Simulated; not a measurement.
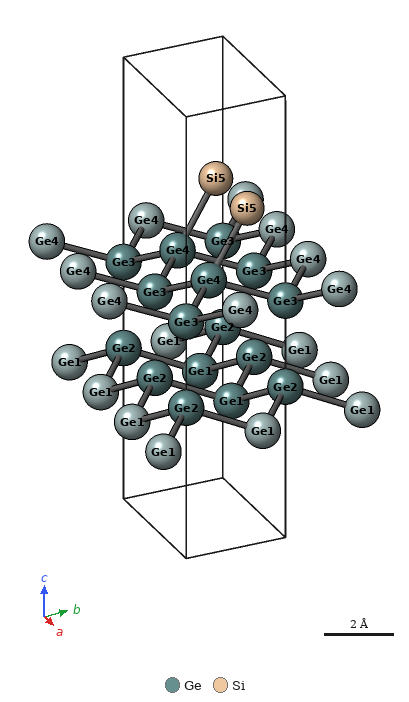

Figure 1. The structure as given in the input (ball-and-stick view of the 2 × 1 repeat of the cell, with the vacuum cut short, seen slightly off an axis; neighbours outside the cell are drawn fainter; atoms are numbered from 1 in the order of the input). An atom can appear more than once, as a periodic image.

**Mending a geometry relaxation on Ge$_{4}$Si**

System: Ge$_{4}$Si (slab, 5 atoms in the cell, total charge +4).
Method of the first run: DFT, LDA, plane waves, PAW, PAW set soft_1.

The structure derives from an entry of the Crystallography Open Database. The input holds or restrains some coordinates. Text and figures count atoms from 1; the logs count them from 0 in places.

### Input file, the first run
```yaml
crystal:
  lattice:
    - [3.9749475856, 0.0, 0.0]
    - [-1.9874737928, 3.4424055879, 0.0]
    - [0.0, 0.0, 19.6181517136]
  atoms:
    - { symbol: Ge, position: [0.3333333333, 0.6666666667, 0.2038928059] }
    - { symbol: Ge, position: [0.0, 0.0, 0.2452515838] }
    - { symbol: Ge, position: [0.0, 0.0, 0.376488145] }
    - { symbol: Ge, position: [0.6666666667, 0.3333333333, 0.413808183] }
    - { symbol: Si, position: [0.8333333333, 0.6666666667, 0.5202371034] }
basis:
  ecutwfc: 420
kpoints:
  mp_grid: { grid: [9, 9, 1] }
hamiltonian:
  xc: lda
  pseudopotentials: { kind: paw, paw: { folder: soft_1 } }
scf:
  occupations: { method: gaussian, width: 0.1 }
  max_iter: 60
output:
  forces: true
  eigenvalues: true
relax:
  adjacent_minimum: "off"
  f_tol: 0.025
  max_steps: 16
  constraints: [{ sites: [0, 1, 2, 3] }, { sites: [4], fix: xy }]
efield:
  axis: 3
  dipole_correction: true
  ramp_width: 0.04
total_charge: 4
```

Command:
```bash
dft run input.yaml --threads 2 --pin off --max-ram 6144MiB --backend cpu --events-out ev --progress --plain --runs-dir out
```

Hardware: 2 threads of Arm Neoverse V1, 24 GiB of memory available, shared host.

### Output (the first run)
```
Error: efield: with total_charge ≠ 0 without external_charges — the saw-weighted dipole of a charged cell depends on the ramp position (the isolated-slab reference a dipole correction restores does not exist for a charged slab), so the field energy is ill-defined under the jellium convention; neutralise the cell or drop the efield: block, which crystal.periodic lets a charged slab do
```

> What went wrong, and how is the input to be mended?

A setting was made wrong on purpose: a charge that the system can't hold (`total_charge`). So large a charge makes the cell unphysical, and its energy depends on the uniform background. The program refused the input: “efield: with total_charge ≠ 0 without external_charges — the saw-weighted dipole of a charged cell depends on the ramp position (the isolated-slab reference a dipole correction restores does not exist for a charged slab), so the field energy is ill-defined under the jellium convention …”

A run of the same system that converges differs from this input as follows (lines with − go, lines with + come):
```diff
-  max_iter: 60
-total_charge: 4
```

### Output, shortened to warnings, some set-up lines, iterations and results (the second run)
```
Warning: [file] the record states the generating functional pbe (its physics header spells it `PBE`), which answers neither for hamiltonian.xc's functional nor for the lda family's — results may be inconsistent (PPs are generated against a specific XC)
Warning: [file] the record states the generating functional pbe (its physics header spells it `PBE`), which answers neither for hamiltonian.xc's functional nor for the lda family's — results may be inconsistent (PPs are generated against a specific XC)
Basis set: ecut = 420 eV, 5309 PW (Γ)
Symmetry: 2 space group operations
k-points: 25 of 81 (time reversal used)
Initial density: superposition of atomic densities (neutral atoms: chi_scale 0, normalization atom)
[...]
SCF iter   1: F=—  HF=-17468.533495 eV  |F-HF|=—  |Δ(HF+E_count)|=         —  Δρ=2.15e-2  dr2=5.30e0  ethr=3.10e-3  p=-0.000 e·Å  D=-9.24e-7 V/Å  ΔV_dip=0.00 eV  …
SCF iter   2: F=—  HF=-17468.010971 eV  |F-HF|=—  |Δ(HF+E_count)|=   5.23e-1  Δρ=7.90e-3  dr2=8.56e-1  ethr=3.10e-3  p=0.063 e·Å  D=4.26e-2 V/Å  ΔV_dip=-0.84 eV  …
SCF iter   3: F=—  HF=-17467.942524 eV  |F-HF|=—  |Δ(HF+E_count)|=   6.84e-2  Δρ=2.09e-3  dr2=4.50e-2  ethr=1.43e-3  p=0.016 e·Å  D=1.08e-2 V/Å  ΔV_dip=-0.21 eV  …
SCF iter   4: F=—  HF=-17467.936391 eV  |F-HF|=—  |Δ(HF+E_count)|=   6.13e-3  Δρ=5.32e-4  dr2=1.49e-3  ethr=7.51e-5  p=0.016 e·Å  D=1.10e-2 V/Å  ΔV_dip=-0.22 eV  …
SCF iter   5: F=—  HF=-17467.936041 eV  |F-HF|=—  |Δ(HF+E_count)|=   3.51e-4  Δρ=2.26e-4  dr2=2.12e-4  ethr=2.49e-6  p=0.014 e·Å  D=9.62e-3 V/Å  ΔV_dip=-0.19 eV  …
[... 11 lines ...]
SCF iter   2: F=—  HF=-17467.936432 eV  |F-HF|=—  |Δ(HF+E_count)|=   1.83e-5  Δρ=3.02e-5  dr2=5.91e-6  ethr=6.85e-8  p=0.012 e·Å  D=8.03e-3 V/Å  ΔV_dip=-0.16 eV  …
SCF iter   3: F=—  HF=-17467.936431 eV  |F-HF|=—  |Δ(HF+E_count)|=   9.01e-7  Δρ=7.66e-6  dr2=3.00e-7  ethr=9.86e-9  p=0.012 e·Å  D=8.04e-3 V/Å  ΔV_dip=-0.16 eV  …
SCF iter   4: F=-17467.936431 eV  HF=-17467.936431 eV  |F-HF|=1.49e-8  |Δ(HF+E_count)|=   2.76e-8  Δρ=2.43e-6  dr2=2.34e-8  ethr=1.67e-10  p=0.012 e·Å  D=8.06e-3 V/Å  …
SCF 3 converged in 4 iterations: F = -17467.936431 eV  dr2 = 2.34e-8
relax step   3: F+E_penalty+E_count = -17467.93643089 eV  Δ(F+E_penalty+E_count) = -5.859e-5 eV  max|allowed force component| = 1.316e-4 eV/Å  Δτ_max = 0.0047 Å  (4 SCF …
SCF converged after 4 iterations
Free energy (F): -17467.936431 eV
Harris-Foulkes:  -17467.936431 eV  (|F-HF|=1.49e-8)
Internal energy: -17467.922809 eV  (E = F + TS)
E sigma→0 (E₀):  -17467.929620 eV
Entropy (-TS):   -0.013622 eV (-2.724 meV/atom)
Fermi energy:    0.278303 eV
Dipole field:    D = 0.008087 V/Å  (p = 0.011997 e·Å, saw-weighted, corrected)
Work function:   Φ+ = 4.8162 eV   Φ− = 4.9749 eV
Levels:          The Fermi level and band energies are counted from a zero that moves with the ramp; work functions are not
--- Per-component energies (eV) ---
  E_band       = -1063.106373
  E_kinetic    = 407.380904
  E_local      = -42056.288532  (includes V_loc(G=0)·N_el)
  E_nonlocal   = 903.606140
  E_hartree    = 20580.524874
  E_xc         = -338.858021
  E_vxc        = -306.508688  (∫ρ·V_xc dr)
  E_paw        = -8216.598638  (= ΣΔE_a)
  E_vpaw       = -1172.703998  (= ΣTr[D̂ρ^β])
  E_aug_tail   = 0.000105  (compensation charges beyond the density's cutoff)
  E_efield     = 0.000049  (sawtooth field / dipole correction)
  E_vefield    = 0.363961  (∫n·V_field dr)
  E_ewald      = 11244.592674
  E_core_change = 7.717637  (= ΣΔE_core)
  E_smearing   = -0.013622  (= −TS)
  E_closure    = -0.000000  (closes the sum)
  Σ components = -17467.936431   (vs F -17467.936431, Δ=0.00e0)
--- Forces (eV/Å), atoms counted from 1 ---
  atom   1  Ge     0.00000000    -0.10210769     0.31544995
  atom   2  Ge    -0.00000000     0.01363012    -0.23529360
  atom   3  Ge    -0.00000000     0.29553464    -0.70079626
  atom   4  Ge     0.00000000    -0.34826898     0.62016072
  atom   5  Si     0.00000000     0.14119950     0.00013159
  max |Σ_I F_I| component: 3.48e-4 eV/Å
--- Relaxed structure (3 steps of the walk, 3 accepted, 0 SCFs on fresh bases) ---
  F+E_penalty+E_count = -17467.93643089 eV   max|allowed force component| = 1.316e-4 eV/Å
  atoms:
    - { symbol: Ge, position: [0.3333333333499999, 0.6666666667, 0.20389280590000003] }
    - { symbol: Ge, position: [-4.996003610780892e-17, 0.0, 0.24525158380000003] }
    - { symbol: Ge, position: [-4.996003610780892e-17, 0.0, 0.37648814500000005] }
    - { symbol: Ge, position: [0.66666666665, 0.3333333333, 0.41380818300000005] }
    - { symbol: Si, position: [0.8333333333499999, 0.6666666667, 0.5195405731404749] }
```

### The two runs side by side

| quantity | the first run | the second run |
| --- | --- | --- |
| outcome | refused | converged |
| free energy per atom (eV) | – | −3493.5873 |
| gap on the mesh (eV) | – | 0.00 |
| work function (eV) | – | 4.82 |
| largest force (eV/Å) | – | 0.761 |
| SCF iterations | – | 15 |
| irreducible k-points | – | 25 |

Notes on the second run: The program warns: the PAW datasets were made with another functional.
